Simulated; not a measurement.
**Single-point calculation of ZrO₂ (part 1 of 2)**

The run: single-point calculation of ZrO₂ (P4₂/nmc, 48 atoms in the cell). Method and program: DFT PBE, scalar-relativistic, plane waves, PAW, no spin polarisation.

The structure derives from an entry of the Crystallography Open Database.

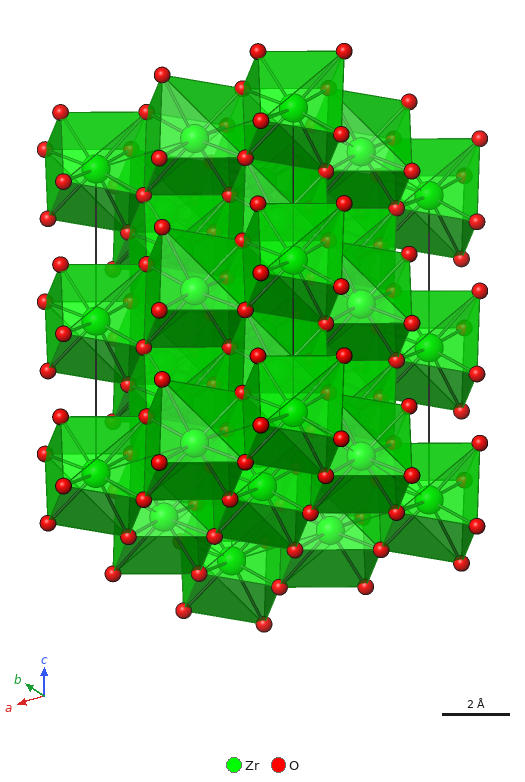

**Figure 1.** The structure as given in the input (polyhedral view of the cell of the calculation, seen at an oblique angle; polyhedra are completed across the faces of the cell). An atom can appear more than once, as a periodic image.

## Key numbers

| quantity | value |
| --- | --- |
| outcome | converged |
| space group (tolerance 0.01 Å) | P4₂/nmc (137) |
| electrons treated | 384 |
| free energy | −85182.2976 eV |
| Fermi energy | 13.323 eV |
| gap on the k-point mesh | 4.02 eV |
| largest force (length of the vector) | 0.070 eV/Å |
| hardware | 4 threads of AMD EPYC (Zen 3), 32 GiB of memory available, shared host |
| wall time | 3.9 s (CPU time 15 s) |
| peak memory | 2.1 GiB |

## Input
```yaml
crystal:
  lattice:
    - [3.5961, -3.5961, -5.177]
    - [3.5961, -3.5961, 5.177]
    - [-7.1922, -7.1922, 0.0]
  atoms:
    - { symbol: Zr, position: [0.0, 0.0, 0.0] }
    - { symbol: Zr, position: [0.5, 0.5, 0.0] }
    - { symbol: Zr, position: [0.75, 0.75, 0.75] }
    - { symbol: Zr, position: [0.25, 0.25, 0.75] }
    - { symbol: Zr, position: [0.5, 0.5, 0.5] }
    - { symbol: Zr, position: [0.0, 0.0, 0.5] }
    - { symbol: Zr, position: [0.25, 0.25, 0.25] }
    - { symbol: Zr, position: [0.75, 0.75, 0.25] }
    - { symbol: Zr, position: [0.75, 0.25, 0.75] }
    - { symbol: Zr, position: [0.25, 0.75, 0.75] }
    - { symbol: Zr, position: [0.5, 0.0, 0.5] }
    - { symbol: Zr, position: [0.0, 0.5, 0.5] }
    - { symbol: Zr, position: [0.25, 0.75, 0.25] }
    - { symbol: Zr, position: [0.75, 0.25, 0.25] }
    - { symbol: Zr, position: [0.0, 0.5, 0.0] }
    - { symbol: Zr, position: [0.5, 0.0, 0.0] }
    - { symbol: O, position: [0.7735, 0.9765, 0.875] }
    - { symbol: O, position: [0.2735, 0.4765, 0.875] }
    - { symbol: O, position: [0.5235, 0.7265, 0.625] }
    - { symbol: O, position: [0.0235, 0.2265, 0.625] }
    - { symbol: O, position: [0.2735, 0.4765, 0.375] }
    - { symbol: O, position: [0.7735, 0.9765, 0.375] }
    - { symbol: O, position: [0.0235, 0.2265, 0.125] }
    - { symbol: O, position: [0.5235, 0.7265, 0.125] }
    - { symbol: O, position: [0.5235, 0.2265, 0.875] }
    - { symbol: O, position: [0.0235, 0.7265, 0.875] }
    - { symbol: O, position: [0.2735, 0.9765, 0.625] }
    - { symbol: O, position: [0.7735, 0.4765, 0.625] }
    - { symbol: O, position: [0.0235, 0.7265, 0.375] }
    - { symbol: O, position: [0.5235, 0.2265, 0.375] }
    - { symbol: O, position: [0.7735, 0.4765, 0.125] }
    - { symbol: O, position: [0.2735, 0.9765, 0.125] }
    - { symbol: O, position: [0.9765, 0.2735, 0.875] }
    - { symbol: O, position: [0.4765, 0.7735, 0.875] }
    - { symbol: O, position: [0.7265, 0.0235, 0.625] }
    - { symbol: O, position: [0.2265, 0.5235, 0.625] }
    - { symbol: O, position: [0.4765, 0.7735, 0.375] }
    - { symbol: O, position: [0.9765, 0.2735, 0.375] }
    - { symbol: O, position: [0.2265, 0.5235, 0.125] }
    - { symbol: O, position: [0.7265, 0.0235, 0.125] }
    - { symbol: O, position: [0.7265, 0.5235, 0.875] }
    - { symbol: O, position: [0.2265, 0.0235, 0.875] }
    - { symbol: O, position: [0.4765, 0.2735, 0.625] }
    - { symbol: O, position: [0.9765, 0.7735, 0.625] }
    - { symbol: O, position: [0.2265, 0.0235, 0.375] }
    - { symbol: O, position: [0.7265, 0.5235, 0.375] }
    - { symbol: O, position: [0.9765, 0.7735, 0.125] }
    - { symbol: O, position: [0.4765, 0.2735, 0.125] }
basis:
  ecutwfc: 420
  fft_grid_basis: typed
kpoints:
  mp_grid: { grid: [2, 2, 1] }
hamiltonian:
  xc: pbe
  pseudopotentials: { kind: paw }
scf:
  occupations: { method: gaussian, width: 0.05 }
output:
  forces: true
  stress: false
  eigenvalues: true
  bader: false
  write_density: true
  volumetric_format: npy
```

Command:
```bash
dft run input.yaml --threads 4 --pin off --max-ram 10240MiB --backend cpu --events-out ev --progress --plain --runs-dir out
```

## Log
```
Engine: dft, x86_64-unknown-linux-gnu
Pseudopotentials: kind: paw
Pseudopotential: Zr, paw, valence charge 12, recommended cutoff 420 eV (normal), Zr.paw
Pseudopotential: O, paw, valence charge 6, recommended cutoff 420 eV (normal), O.paw
Functional definition: PBE
  parameter kappa = 0.804
  parameter beta = 0.06672455060314922
  exchange = pbe_x(kappa = kappa, mu = beta*pi^2/3)
  correlation = pbe_c(beta = beta)
Crystal: 48 atoms, lattice volume = 535.589 Å³
Basis set: ecut = 420 eV, 10397 PW (Γ), exchange–correlation on 100×100×144 points (8 copies of the dense FFT grid, shifted against one another)
Bands: 240, of which v1, the nominal top of the filled ones, is band 192 counted from 1 (191 counted from 0)
Symmetry: 64 space group operations
Space group: P42/nmc (ITA 137), of the structure as read, at distance tolerance 8.1e-5 Å
k-points: 3 of 4
Non-local potential: Zr, projectors of the file, l = 0: 3, l = 1: 2, l = 2: 2, l = 3: 2
Non-local potential: O, projectors of the file, l = 0: 2, l = 1: 2, l = 2: 1
PAW form: soft (Blöchl's): semilocal exchange-correlation on the pseudo side does not see the compensation charge
PAW one-centre angular grid: Zr, 590 points (default); XC on 64 Gauss nodes
PAW one-centre angular grid: O, 110 points (default); XC on 64 Gauss nodes
Initial density: superposition of atomic densities (neutral atoms: chi_scale 0, normalization atom), corrected by the library's trained network
Initial wavefunctions: pseudopotential atomic-orbital guess
Functional: x = pbe(κ = 0.804, μ = 0.2195149727645171), c = pbe(β = 0.06672455060314922)
SCF iter   1: F=—  HF=-85182.299668 eV  |F-HF|=—  |Δ(HF+E_count)|=         —  Δρ=3.27e-3  dr2=1.35e-2  ethr=1.77e-3  ⟨swp⟩=4.7  Hψ=2689  notcnv=0  defer=22
preconditioner: auto → Resta (q_TF=auto, 2.581 Å⁻¹)  ε∞=4.2  [insulator: Δε(μ)=4.032 eV  Ē_g=16.734 eV  σ=0.050 eV  W_gap=1.00  n_scr=144 (ndim 8)  ℏωp=30.1 eV  f_vac=0.019  D(μ)=0.00/eV (n_scr^D=0)  ε∞_Penn≈4.2]
SCF iter   2: F=—  HF=-85182.297744 eV  |F-HF|=—  |Δ(HF+E_count)|=   1.92e-3  Δρ=1.66e-3  dr2=3.40e-3  ethr=3.52e-6  ⟨swp⟩=2.0  Hψ=1398  notcnv=0  defer=23
SCF iter   3: F=—  HF=-85182.299679 eV  |F-HF|=—  |Δ(HF+E_count)|=   1.93e-3  Δρ=5.05e-4  dr2=8.16e-4  ethr=8.85e-7  ⟨swp⟩=2.0  Hψ=984  notcnv=0
automatic band count: iteration 3 solves 222 bands in place of 240: the levels show a gap, and the empty bands left out lie too high to hold charge; the band table lists the bands solved (type scf.n_extra_bands for more)
SCF iter   4: F=—  HF=-85182.299633 eV  |F-HF|=—  |Δ(HF+E_count)|=   4.63e-5  Δρ=8.15e-5  dr2=1.62e-5  ethr=2.12e-7  ⟨swp⟩=2.0  Hψ=984  notcnv=0
SCF iter   5: F=—  HF=-85182.297638 eV  |F-HF|=—  |Δ(HF+E_count)|=   1.99e-3  Δρ=1.76e-5  dr2=6.00e-7  ethr=4.22e-9  ⟨swp⟩=2.0  Hψ=1104  notcnv=0
SCF iter   6: F=-85182.297639 eV  HF=-85182.297639 eV  |F-HF|=6.26e-8  |Δ(HF+E_count)|=   5.01e-7  Δρ=6.40e-6  dr2=7.74e-8  ethr=2.60e-11  ⟨swp⟩=8.0  Hψ=2547  notcnv=0
SCF 1 converged in 6 iterations: F = -85182.297639 eV  dr2 = 7.74e-8
  greatest PAW one-centre occupation: 0.995 electrons in one spin orbital (limit 2), on the Zr atom at site 15 (counted from 0), in its partial waves of l = 0
```

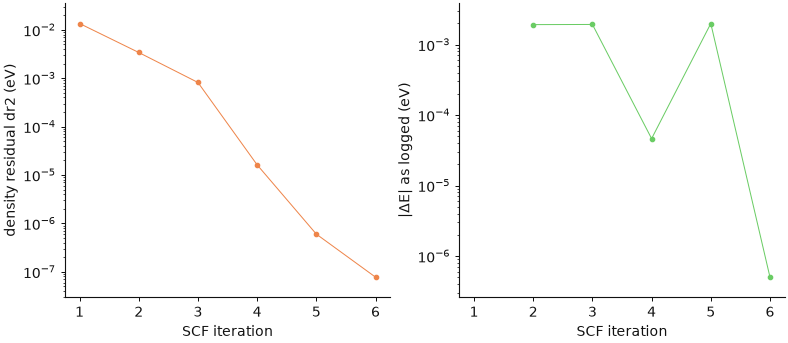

**Figure 2.** Convergence of the self-consistent field: density residual dr2 and size of the energy change against the SCF iteration. The residual falls at every step.

```
SCF converged after 6 iterations
Free energy (F): -85182.297639 eV
Harris-Foulkes:  -85182.297639 eV  (|F-HF|=6.26e-8)
Internal energy: -85182.297639 eV  (E = F + TS)
E sigma→0 (E₀):  -85182.297639 eV
Fermi energy:    13.322618 eV
--- Per-component energies (eV) ---
  E_band       = -1088.155089
  E_kinetic    = 11013.747580
  E_local      = -18619.154322  (includes V_loc(G=0)·N_el)
  E_nonlocal   = 2743.591392
  E_hartree    = 6151.902777
  E_xc         = -4993.382754
  E_vxc        = -6127.933788  (∫ρ·V_xc dr)
  E_paw        = -52304.119569  (= ΣΔE_a)
  E_vpaw       = -2402.300148  (= ΣTr[D̂ρ^β])
  E_aug_tail   = 0.080494  (compensation charges beyond the density's cutoff)
  E_ewald      = -29174.963236
  E_smearing   = -0.000000  (= −TS)
  E_closure    = -0.000000  (closes the sum)
  Σ components = -85182.297639   (vs F -85182.297639, Δ=0.00e0)
--- Forces (eV/Å), atoms counted from 1 ---
  atom   1  Zr     0.00000000     0.00000000     0.00000000
  atom   2  Zr     0.00000000     0.00000000     0.00000000
  atom   3  Zr    -0.00000000     0.00000000     0.00000000
  atom   4  Zr    -0.00000000     0.00000000     0.00000000
  atom   5  Zr    -0.00000000     0.00000000     0.00000000
  atom   6  Zr     0.00000000     0.00000000     0.00000000
  atom   7  Zr    -0.00000000     0.00000000    -0.00000000
  atom   8  Zr     0.00000000    -0.00000000     0.00000000
  atom   9  Zr     0.00000000    -0.00000000    -0.00000000
  atom  10  Zr     0.00000000    -0.00000000    -0.00000000
  atom  11  Zr     0.00000000     0.00000000     0.00000000
  atom  12  Zr     0.00000000    -0.00000000    -0.00000000
  atom  13  Zr    -0.00000000    -0.00000000    -0.00000000
  atom  14  Zr     0.00000000    -0.00000000    -0.00000000
  atom  15  Zr     0.00000000    -0.00000000     0.00000000
  atom  16  Zr    -0.00000000    -0.00000000     0.00000000
  atom  17  O     -0.00000000    -0.00000000    -0.07018599
  atom  18  O      0.00000000    -0.00000000    -0.07018599
  atom  19  O      0.00000000    -0.00000000    -0.07018599
  atom  20  O      0.00000000    -0.00000000    -0.07018599
  atom  21  O      0.00000000     0.00000000    -0.07018599
  atom  22  O     -0.00000000     0.00000000    -0.07018599
  atom  23  O      0.00000000    -0.00000000    -0.07018599
  atom  24  O      0.00000000    -0.00000000    -0.07018599
  atom  25  O      0.00000000    -0.00000000    -0.07018599
  atom  26  O      0.00000000    -0.00000000    -0.07018599
  atom  27  O      0.00000000     0.00000000    -0.07018599
  atom  28  O      0.00000000     0.00000000    -0.07018599
  atom  29  O      0.00000000    -0.00000000    -0.07018599
  atom  30  O      0.00000000     0.00000000    -0.07018599
  atom  31  O      0.00000000     0.00000000    -0.07018599
  atom  32  O      0.00000000    -0.00000000    -0.07018599
  atom  33  O      0.00000000     0.00000000     0.07018599
  atom  34  O      0.00000000     0.00000000     0.07018599
  atom  35  O     -0.00000000     0.00000000     0.07018599
  atom  36  O      0.00000000     0.00000000     0.07018599
  atom  37  O      0.00000000    -0.00000000     0.07018599
  atom  38  O     -0.00000000     0.00000000     0.07018599
  atom  39  O     -0.00000000     0.00000000     0.07018599
  atom  40  O     -0.00000000    -0.00000000     0.07018599
  atom  41  O      0.00000000    -0.00000000     0.07018599
  atom  42  O     -0.00000000     0.00000000     0.07018599
  atom  43  O      0.00000000    -0.00000000     0.07018599
  atom  44  O      0.00000000     0.00000000     0.07018599
  atom  45  O     -0.00000000     0.00000000     0.07018599
  atom  46  O     -0.00000000    -0.00000000     0.07018599
  atom  47  O      0.00000000     0.00000000     0.07018599
  atom  48  O     -0.00000000    -0.00000000     0.07018599
  max |Σ_I F_I| component: 2.64e-16 eV/Å
--- Band table (eV) ---
```
